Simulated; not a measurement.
# Geometry relaxation, with input and output: ZnPS$_{3}$ (part 2 of 2)

The same run, continued: ZnPS$_{3}$ (C2/m, 10 atoms in the cell); DFT, PBE-D4, plane waves, PAW, no spin polarisation; cutoff 420 eV, 6×6×4 k-mesh, Fermi–Dirac smearing of 0.02 eV. The structure derives from a Materials Project entry. The geometry comes from this level: PBE.

Geometry of the input (Å; fractional positions):
```
2.9630  -5.1335  0.0004
2.9630  5.1335  0.0004
-1.9565  0.0000  6.3767
Zn 0.6674  0.3326  -0.0000
Zn 0.3326  0.6674  -0.0000
P  0.9425  0.9425  0.8273
P  0.0575  0.0575  0.1727
S  0.5834  0.9165  0.7475
S  0.0835  0.4166  0.2525
S  0.7496  0.7496  0.2510
S  0.2504  0.2504  0.7490
S  0.4166  0.0835  0.2525
S  0.9165  0.5834  0.7475
```

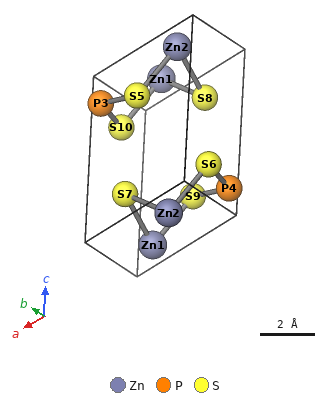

Fig. 1: The geometry at step 3 of the log (ball-and-stick view of the cell of the calculation, seen at an oblique angle; atoms are numbered from 1 in the order of the input).

Output, continued:
```
  k-point 0: bands = ["-9.9926", "-8.6156", "-6.6315", "-6.6203", "-6.4006", "-6.3923", "-4.2231", "-2.1656", "-0.9148", "-0.6643", "-0.6273", "-0.2908", "-0.2863", "-0.1715", "-0.1603", "-0.1378", "-0.0928", "-0.0908", "-0.0418", "0.7559", "0.9067", "1.0939", "1.1661", "1.6782", "2.9422", "3.2662", "3.9496", "3.9662", "4.3134", "4.4461", "4.6089", "5.0046", "5.0910", "5.4822", "5.5303", "8.0324", "9.1960", "9.3584", "9.6354", "9.8452", "10.0902", "10.5552", "11.0144", "11.3960", "11.7984"]
  k-point 1: bands = ["-9.9458", "-8.7054", "-6.6315", "-6.6204", "-6.4010", "-6.3918", "-4.1390", "-2.2206", "-0.7572", "-0.6474", "-0.6455", "-0.2874", "-0.2873", "-0.1660", "-0.1654", "-0.1333", "-0.0967", "-0.0939", "-0.0243", "0.8219", "0.8287", "1.1381", "1.1414", "1.6575", "3.0003", "3.0653", "3.8317", "3.8879", "4.1494", "4.5431", "4.5639", "5.0042", "5.0126", "5.5377", "5.5419", "8.2955", "9.2102", "9.6397", "9.6589", "9.6997", "9.8938", "11.0056", "11.0379", "11.2861", "11.8267"]
  k-point 2: bands = ["-9.8928", "-8.8000", "-6.6308", "-6.6205", "-6.4023", "-6.3913", "-4.0551", "-2.2734", "-0.6656", "-0.6293", "-0.5829", "-0.2886", "-0.2842", "-0.1709", "-0.1602", "-0.1376", "-0.0929", "-0.0908", "-0.0009", "0.7669", "0.9084", "1.0874", "1.1527", "1.6845", "2.7648", "2.9361", "3.7048", "3.9906", "4.2093", "4.4251", "4.5382", "4.9504", "5.0143", "5.5532", "5.5972", "8.5049", "9.1489", "9.4768", "9.5665", "10.0372", "10.0825", "10.5355", "11.3250", "11.6348", "11.9396"]
  k-point 46: bands = ["-9.6803", "-8.5742", "-7.2386", "-6.8060", "-6.7628", "-6.5991", "-3.3165", "-2.0195", "-0.4239", "-0.3864", "-0.3565", "-0.2925", "-0.2810", "-0.2009", "-0.1363", "-0.1223", "-0.0718", "-0.0279", "0.1006", "0.7947", "0.8214", "1.3430", "1.4941", "1.9986", "2.9703", "3.0549", "3.1016", "3.4267", "3.9989", "4.1748", "4.2142", "4.3151", "5.0110", "5.4168", "5.5381", "8.7949", "8.9770", "9.2170", "9.5191", "9.5993", "9.8554", "10.9772", "11.1209", "11.3075", "11.5793"]
--- Relaxed structure (3 steps of the walk, 2 accepted, 1 SCFs on fresh bases) ---
  F+E_penalty+E_count = -13569.08163628 eV   max|allowed force component| = 3.056e-3 eV/Å   (the final SCF, on the basis selected at the relaxed cell)
  cell:  # Å, volume = 194.3652 Å³
    - [2.9646038371320294, -5.136014391863806, 0.0004001049923120446]
    - [2.9646038371320294, 5.136014391863806, 0.0004001049923120446]
    - [-1.9576725799184236, 0.0, 6.38230747443651]
  atoms:
    - { symbol: Zn, position: [0.6674430455120457, 0.33255695448795447, 0.0] }
    - { symbol: Zn, position: [0.33255695448795447, 0.6674430455120457, 0.0] }
    - { symbol: P, position: [0.9425964839252933, 0.9425964839252933, 0.8274266091830709] }
    - { symbol: P, position: [0.05740351607470684, 0.05740351607470684, 0.17257339081692907] }
    - { symbol: S, position: [0.5836276016452764, 0.9167260268195878, 0.7478249038630889] }
    - { symbol: S, position: [0.0832739731804123, 0.4163723983547236, 0.25217509613691136] }
    - { symbol: S, position: [0.7494651693361366, 0.7494651693361366, 0.2505915044267165] }
    - { symbol: S, position: [0.25053483066386345, 0.25053483066386345, 0.7494084955732835] }
    - { symbol: S, position: [0.4163723983547236, 0.0832739731804123, 0.25217509613691136] }
    - { symbol: S, position: [0.9167260268195878, 0.5836276016452764, 0.7478249038630889] }
```

File rho_z.tsv:
```
# z_ang	rho[e/angstrom^3]
# format = dft-planar-average/11
# lattice	2.964603837	-5.136014392	0.000400105
# lattice	2.964603837	5.136014392	0.000400105
# lattice	-1.957672580	0.000000000	6.382307474
# sites	10
# site	30	2.964603837	-1.719979783	0.000400105
# site	30	2.964603837	1.719979783	0.000400105
# site	15	3.969019922	0.000000000	5.281645307
# site	15	0.002515173	0.000000000	1.101462377
# site	16	2.983957815	1.710798306	4.773448772
# site	16	0.987577279	1.710798306	1.609658912
# site	16	3.953158517	0.000000000	1.599951761
# site	16	0.018376578	0.000000000	4.783155923
# site	16	0.987577279	-1.710798306	1.609658912
# site	16	2.983957815	-1.710798306	4.773448772
0.000000	1.131201e0
0.148351	9.651496e-1
0.296702	6.451574e-1
0.445053	4.206138e-1
0.593405	3.337061e-1
0.741756	3.243439e-1
0.890107	3.509657e-1
1.038458	3.943028e-1
1.186809	4.351389e-1
1.335160	4.568223e-1
1.483512	4.557350e-1
1.631863	4.412515e-1
1.780214	4.236712e-1
1.928565	4.030558e-1
2.076916	3.700771e-1
2.225267	3.182598e-1
2.373618	2.524850e-1
2.521970	1.857513e-1
2.670321	1.295099e-1
2.818672	8.834792e-2
2.967023	6.108643e-2
3.115374	4.488260e-2
3.263725	3.738628e-2
3.412077	3.738628e-2
3.560428	4.488260e-2
3.708779	6.108643e-2
3.857130	8.834792e-2
4.005481	1.295099e-1
4.153832	1.857513e-1
4.302183	2.524850e-1
4.450535	3.182598e-1
4.598886	3.700771e-1
4.747237	4.030558e-1
4.895588	4.236712e-1
5.043939	4.412515e-1
5.192290	4.557350e-1
5.340641	4.568223e-1
5.488993	4.351389e-1
5.637344	3.943028e-1
5.785695	3.509657e-1
5.934046	3.243439e-1
6.082397	3.337061e-1
6.230748	4.206138e-1
6.379100	6.451574e-1
6.527451	9.651496e-1
```

File v_z.tsv:
```
# z_ang	v_es[eV]	v_tot[eV]
# format = dft-planar-average/11
# xc	pbe
# density_cutoff_ev	1680
# datasets	Zn=:simpson_from_first_knot:soft	P=:simpson_from_first_knot:soft	S=:simpson_from_first_knot:soft
# lattice	2.964603837	-5.136014392	0.000400105
# lattice	2.964603837	5.136014392	0.000400105
# lattice	-1.957672580	0.000000000	6.382307474
# sites	10
# site	30	2.964603837	-1.719979783	0.000400105
# site	30	2.964603837	1.719979783	0.000400105
# site	15	3.969019922	0.000000000	5.281645307
# site	15	0.002515173	0.000000000	1.101462377
# site	16	2.983957815	1.710798306	4.773448772
# site	16	0.987577279	1.710798306	1.609658912
# site	16	3.953158517	0.000000000	1.599951761
# site	16	0.018376578	0.000000000	4.783155923
# site	16	0.987577279	-1.710798306	1.609658912
# site	16	2.983957815	-1.710798306	4.773448772
0.000000	1.842870e0	-8.611749e0
0.148351	1.927648e0	-8.519827e0
0.296702	2.113735e0	-8.313963e0
0.445053	2.221157e0	-8.178205e0
0.593405	2.115150e0	-8.290291e0
0.741756	1.730300e0	-8.831237e0
0.890107	8.154645e-1	-1.010888e1
1.038458	-7.630044e-1	-1.208642e1
1.186809	-2.413442e0	-1.407696e1
1.335160	-3.323532e0	-1.532099e1
1.483512	-3.355472e0	-1.557720e1
1.631863	-2.732076e0	-1.494445e1
1.780214	-1.687911e0	-1.361701e1
1.928565	-3.627164e-1	-1.174031e1
2.076916	1.298532e0	-9.340820e0
2.225267	3.463722e0	-6.393578e0
2.373618	5.924790e0	-3.132612e0
2.521970	8.061521e0	-1.147047e-1
2.670321	9.487592e0	2.210884e0
2.818672	1.034774e1	3.909387e0
2.967023	1.087848e1	5.139112e0
3.115374	1.118240e1	5.958230e0
3.263725	1.132096e1	6.423329e0
3.412077	1.132096e1	6.423329e0
3.560428	1.118240e1	5.958230e0
3.708779	1.087848e1	5.139112e0
3.857130	1.034774e1	3.909387e0
4.005481	9.487592e0	2.210884e0
4.153832	8.061521e0	-1.147047e-1
4.302183	5.924790e0	-3.132612e0
4.450535	3.463722e0	-6.393578e0
4.598886	1.298532e0	-9.340820e0
4.747237	-3.627164e-1	-1.174031e1
4.895588	-1.687911e0	-1.361701e1
5.043939	-2.732076e0	-1.494445e1
5.192290	-3.355472e0	-1.557720e1
5.340641	-3.323532e0	-1.532099e1
5.488993	-2.413442e0	-1.407696e1
5.637344	-7.630044e-1	-1.208642e1
5.785695	8.154645e-1	-1.010888e1
5.934046	1.730300e0	-8.831237e0
6.082397	2.115150e0	-8.290291e0
6.230748	2.221157e0	-8.178205e0
6.379100	2.113735e0	-8.313963e0
6.527451	1.927648e0	-8.519827e0
```

Trajectory as extended XYZ (Å, eV, eV/Å), 4 frames, from step=1 to step=4:
```
10
Lattice="2.9630 -5.1335 0.0004 2.9630 5.1335 0.0004 -1.9565 0.0000 6.3767" Properties=species:S:1:pos:R:3:forces:R:3 step=1 energy=-13569.08152 pressure_GPa=0.07
Zn    2.9630   -1.7187    0.0004    0.0000  -0.0040   0.0000
Zn    2.9630    1.7187    0.0004    0.0000   0.0040   0.0000
P     3.9667    0.0000    5.2761    0.0001   0.0000   0.0003
P     0.0028    0.0000    1.1015   -0.0001   0.0000  -0.0003
S     2.9819    1.7102    4.7670   -0.0008   0.0059   0.0047
S     0.9876    1.7102    1.6106    0.0008   0.0059  -0.0047
S     3.9511    0.0000    1.6015   -0.0071   0.0000  -0.0074
S     0.0184    0.0000    4.7762    0.0071   0.0000   0.0074
S     0.9876   -1.7102    1.6106    0.0008  -0.0059  -0.0047
S     2.9819   -1.7102    4.7670   -0.0008  -0.0059   0.0047
10
Lattice="2.9666 -5.1399 0.0005 2.9666 5.1399 0.0005 -1.9587 0.0000 6.3880" Properties=species:S:1:pos:R:3:forces:R:3 step=2 energy=-13569.08120 pressure_GPa=-0.02 accepted=F
Zn    2.9666   -1.7216    0.0005    0.0000  -0.0023   0.0000
Zn    2.9666    1.7216    0.0005    0.0000   0.0023   0.0000
P     3.9718    0.0000    5.2877    0.0015   0.0000   0.0145
P     0.0026    0.0000    1.1013   -0.0015   0.0000  -0.0145
S     2.9865    1.7113    4.7816   -0.0001   0.0060  -0.0187
S     0.9879    1.7113    1.6075    0.0001   0.0060   0.0187
S     3.9564    0.0000    1.5973   -0.0056   0.0000   0.0206
S     0.0180    0.0000    4.7917    0.0056   0.0000  -0.0206
S     0.9879   -1.7113    1.6075    0.0001  -0.0060   0.0187
S     2.9865   -1.7113    4.7816   -0.0001  -0.0060  -0.0187
10
Lattice="2.9646 -5.1360 0.0004 2.9646 5.1360 0.0004 -1.9577 0.0000 6.3823" Properties=species:S:1:pos:R:3:forces:R:3 step=3 energy=-13569.08155 pressure_GPa=0.01
Zn    2.9646   -1.7200    0.0004    0.0000  -0.0031   0.0000
Zn    2.9646    1.7200    0.0004    0.0000   0.0031   0.0000
P     3.9690    0.0000    5.2816   -0.0002   0.0000   0.0020
P     0.0025    0.0000    1.1015    0.0002   0.0000  -0.0020
S     2.9840    1.7108    4.7734    0.0011   0.0021  -0.0020
S     0.9876    1.7108    1.6097   -0.0011   0.0021   0.0020
S     3.9532    0.0000    1.6000   -0.0026   0.0000   0.0005
S     0.0184    0.0000    4.7832    0.0026   0.0000  -0.0005
S     0.9876   -1.7108    1.6097   -0.0011  -0.0021   0.0020
S     2.9840   -1.7108    4.7734    0.0011  -0.0021  -0.0020
10
Lattice="2.9646 -5.1360 0.0004 2.9646 5.1360 0.0004 -1.9577 0.0000 6.3823" Properties=species:S:1:pos:R:3:forces:R:3 step=4 energy=-13569.08164 pressure_GPa=0.01
Zn    2.9646   -1.7200    0.0004    0.0000  -0.0031   0.0000
Zn    2.9646    1.7200    0.0004    0.0000   0.0031   0.0000
P     3.9690    0.0000    5.2816   -0.0002   0.0000   0.0020
P     0.0025    0.0000    1.1015    0.0002   0.0000  -0.0020
S     2.9840    1.7108    4.7734    0.0011   0.0021  -0.0020
S     0.9876    1.7108    1.6097   -0.0011   0.0021   0.0020
S     3.9532    0.0000    1.6000   -0.0026   0.0000   0.0005
S     0.0184    0.0000    4.7832    0.0026   0.0000  -0.0005
S     0.9876   -1.7108    1.6097   -0.0011  -0.0021   0.0020
S     2.9840   -1.7108    4.7734    0.0011  -0.0021  -0.0020
```

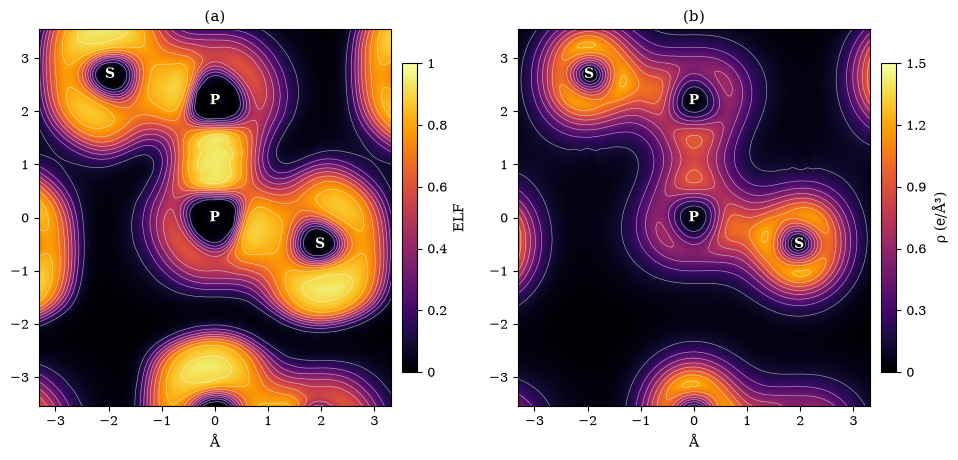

Fig. 2: (a) electron localisation function; (b) valence charge density (pseudo) on the (010) plane of the conventional cell. Atoms in the plane: P and S. P–S (2.04 Å): ρ is about 1 e/Å³ halfway; the ELF peaks at about 0.90 between the atoms, which marks localised, shared-pair bonding. Away from the nuclei the density in this plane falls to 0.01 e/Å³ at its lowest. In a PAW calculation such maps are meaningful between the atoms, not at the nuclei.

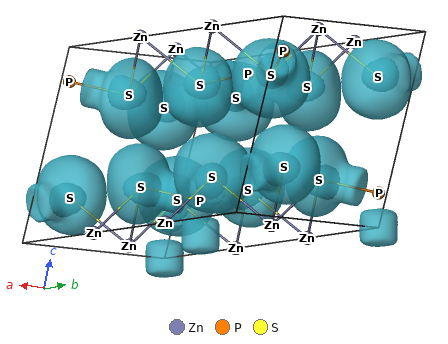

Fig. 3: Isosurface of the electron localisation function at 0.7 (cyan), seen at an oblique angle. Core shells and regions of very low density are left out. Sticks mark near contacts. The outline is the cell set on symmetry axes. Along the contacts the grid gives the following. P–S (2.04 Å): the ELF peaks at about 0.90 between the atoms, which marks localised, shared-pair bonding. P–P (2.20 Å): the ELF peaks at about 0.95 between the atoms, which marks a covalent bond.

Key numbers:

| quantity | value |
| --- | --- |
| outcome | converged |
| space group (tolerance 0.01 Å) | C2/m (12) |
| electrons treated | 70 |
| free energy | −13569.0816 eV |
| Fermi energy | 7.026 eV |
| gap on the k-point mesh | 2.04 eV |
| pressure | 0.01 GPa |
| final volume | 194.37 Å³ |
| largest force (length of the vector) at the end | 0.003 eV/Å |
| final cell | a = 5.930 Å, b = 5.930 Å, c = 6.676 Å, α = 98.43°, β = 98.43°, γ = 120.01° |
| wall time | 30 s (CPU time 2 min) |
| peak memory | 0.76 GiB |

Hardware: 4 threads of Arm Neoverse V1. The host was shared, and the program was a development build.
